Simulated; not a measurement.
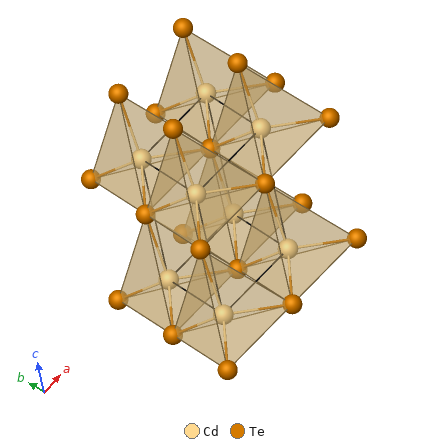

System: a slab cut from CdTe (slab content Cd₄Te₃), space group F-43m (No. 216). The picture shows the bulk cell.

The given structure:
```
CELL_PARAMETERS angstrom
0.00000 3.30869 3.30869
3.30869 0.00000 3.30869
3.30869 3.30869 0.00000
ATOMIC_POSITIONS crystal
Cd 0.00000 0.00000 0.00000
Te 0.75000 0.75000 0.75000
```

Method: spacing and rumpling of the atomic planes of a slab cut from the relaxed bulk cell along the Miller plane (conventional indices), bottom to top, after all atoms relax, plane waves with PAW datasets, Γ-centred k mesh. Level: PBE, no spin polarisation.

- space group in which the indices count: 216
- Miller index h: 1
- Miller index k: 0
- Miller index l: 0
- top plane: Cd
- bottom plane: Cd
- planes: 7
- surface cell: (1, 1)
- slab thickness as cut: 9.93 Å
- vacuum: 15 Å
- surface area: 21.89 Å²
- surface a: 4.679 Å
- surface b: 4.679 Å
- surface angle: 90 °
- slab atoms: 7
- excess atoms: Cd1
- wave cutoff: 420 eV
- k mesh: 8×8×1
- occupations: Gaussian
- smearing width: 0.05 eV
- boundary: dipole corrected

Describe the result: the spacing change of each pair of planes. The cases: 1–2; 2–3; 3–4; 4–5; 5–6; 6–7.

The least value, 0.012 Å, is that of 3–4 and 4–5, and the largest, 0.068 Å, that of 1–2 and 6–7. In rising order: 3–4 (0.012), 4–5 (0.012), 2–3 (0.043), 5–6 (0.043), 1–2 (0.068), 6–7 (0.068), in Å. The spacing to next, in Å, is 1.722 for 1–2, 1.697 for 2–3, 1.666 for 3–4, 1.666 for 4–5, 1.697 for 5–6 and 1.722 for 6–7. The content of the two planes is Cd and Te for 1–2, Te and Cd for 2–3, Cd and Te for 3–4, Te and Cd for 4–5, Cd and Te for 5–6 and Te and Cd for 6–7.

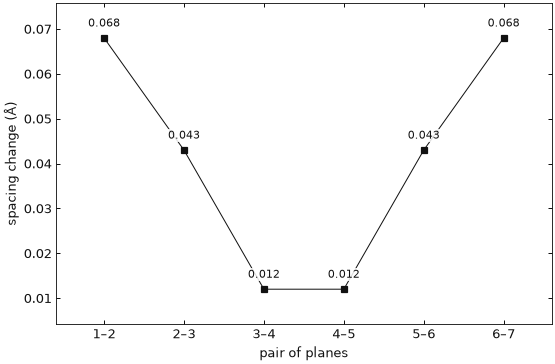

Caveats: a crossing between the sampled k points may be missed; polar or open-shell cut of an insulator, not reconstructed; xc potential rough in thin density.

Wall times, where recorded: PBE cell relaxation (2 atoms), 30 s on one thread of Arm Neoverse N1; PBE single point (7 atoms), 87 s on one thread of virtual AMD Turin (Zen 5); PBE relaxation (7 atoms), 5.6 min on one thread of virtual AMD Turin (Zen 5). Launch command of the longest: `dft run input.yaml --threads 1 --pin off --max-ram 2560MiB --backend cpu --events-out ev --progress --plain --runs-dir out`. The times give a sense of scale, and aren't a controlled comparison. The hosts were shared with other jobs. The program was a development build.
